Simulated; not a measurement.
Al$_{3}$Cu

Input file:

```
crystal:
  lattice:
    - [2.7796830098, 0.0, 0.0]
    - [0.0, 2.7796830098, 0.0]
    - [0.0, 0.0, 7.6029571177]
  atoms:
    - { symbol: Al, position: [0.0, 0.0, 0.5] }
    - { symbol: Al, position: [0.453565794, 0.453565794, 0.2001934374] }
    - { symbol: Al, position: [0.5, 0.5, 0.7793115794] }
    - { symbol: Cu, position: [0.0, 0.0, 0.0] }
basis:
  ecutwfc: 420
kpoints:
  mp_grid: { grid: [18, 18, 6] }
hamiltonian:
  xc: pbesol
scf:
  occupations: { method: gaussian, width: 0.15 }
output:
  forces: true
  stress: true
  eigenvalues: true
  write_density: true
  write_potential: true
  elf: true
  volumetric_format: npy
```

Launched as:

```sh
dft run input.yaml --threads 1 --pin off --max-ram 2560MiB --backend cpu --events-out ev --progress --plain --runs-dir out
```

Below, planes, directions and counts refer to the conventional cell (a = 3.93 Å, b = 3.93 Å, c = 7.60 Å, α = 90.00°, β = 90.00°, γ = 90.00°).

Space group Cm; a structure from a database of computed crystals, not necessarily the ambient phase; changed on purpose from its base cell (atom 2 (Al) moved +0.240 A towards its neighbour atom 4 (Cu) at 2.584 A); not relaxed (largest force 1.3 eV/Å); computed pressure about 2 GPa in this cell; computed without spin polarisation.

These are results of an electronic-structure code, DFT PBEsol, scalar-relativistic, plane waves, PAW, not measurements.

Core electrons are frozen (PAW), and the valence fields are smoothed inside the atomic spheres.

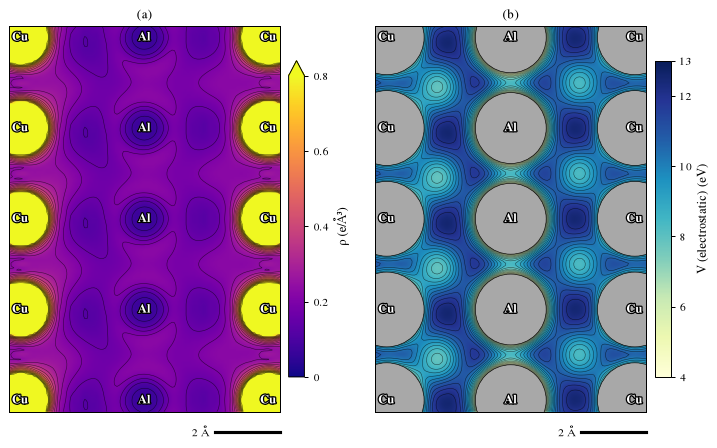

Figure 1. (a) valence electron density; (b) electrostatic potential energy of an electron on the (11̄0) plane of the conventional cell. Grey discs cover the atomic cores in the potential map.

Question: Interpret the plot.

Answer: The plane passes through Al and Cu nuclei. Al–Al (2.78 Å): the density is about 0.22 e/Å³ at the midpoint. Between the atoms the lowest density in this plane is 0.12 e/Å³. Outside the cores the potential energy rises away from the atoms and is highest about 1.8 Å from the nearest atoms; its zero is arbitrary.

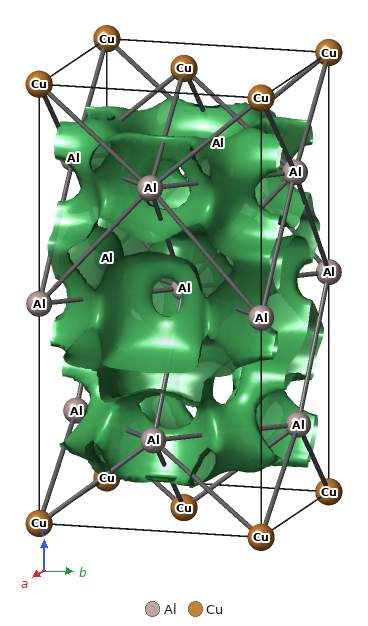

Figure 2. Isosurface of the ELF at 0.55 (green), seen slightly off an axis. Only the valence region is drawn (cores and ρ < 0.01 e/Å³ removed). Sticks mark near contacts.

Question: What do the ELF domains correspond to?

Answer: At this value the surface marks out sheets that run through the cell in two directions, counted in one cell of 8 atoms. Regions shared between cells count once. Along the contacts the grid gives the following. Al–Cu (2.34 Å): the ELF peaks at about 0.60 between the atoms. Al–Al (2.78 Å): the ELF peaks at about 0.65 between the atoms.

Question: Does the calculation make it a metal, or give it a gap?

Answer: It has no gap at the Fermi level in this calculation.

Timing: the PBEsol single point behind this (4 atoms in its input) needed 2.1 min of wall time on one thread of Arm Neoverse N1, with a peak memory of 0.76 GiB. The host was shared with other jobs. The program was a development build.
